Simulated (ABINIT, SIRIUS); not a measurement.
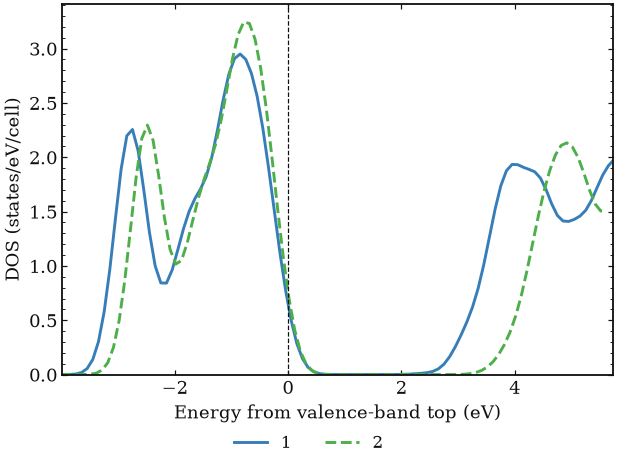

Total densities of states of zincblende MgTe, space group F-43m, 2 atoms in the primitive cell (cubic a = 6.464 Å), by two methods on the same cell. The DOS curves are built from the levels of the k mesh with Gaussians 0.55 eV wide, which also blur the band edges; ripples of that width can come from the mesh. Each is counted from its own valence-band top.

Which curve is which? The methods: TB-mBJ (ABINIT), PBE (SIRIUS LAPW).

Answer. 1 is PBE (SIRIUS LAPW); 2 is TB-mBJ (ABINIT). PBE (SIRIUS LAPW) gives a gap of 2.42 eV and TB-mBJ (ABINIT) gives a gap of 3.50 eV.

Settings. PBE (SIRIUS LAPW): all-electron FP-LAPW (ZORA valence), no spin polarisation, no spin-orbit coupling, 7×7×7 k mesh, Fermi-Dirac smearing of 0.05 eV (SIRIUS 7.12.0). TB-mBJ (ABINIT): JTH PAW LDA v2.0, no spin polarisation, no spin-orbit coupling, 7×7×7 k mesh, 626 eV cutoff, Fermi-Dirac smearing of 0.05 eV (ABINIT 10.8.3 (patched build)).

Gaps are the smallest over all k points computed. The two runs differ in program as well. Spin-orbit coupling is left out, which matters for Te. The usual form of MgTe is wurtzite or NiAs-type. LDA, GGA and most meta-GGA functionals understate gaps. TB-mBJ (ABINIT): the constant c of TB-mBJ comes from the pseudo density here, which moves gaps by up to 0.3 eV between sets of potentials. TB-mBJ (ABINIT): the PAW data sets were made with another functional.

Wall times with 2 atoms in the input: TB-mBJ band structure in ABINIT, 9.7 min, on one thread of Arm Neoverse V1. Time covers all that its run computed. The hosts were shared with other jobs.
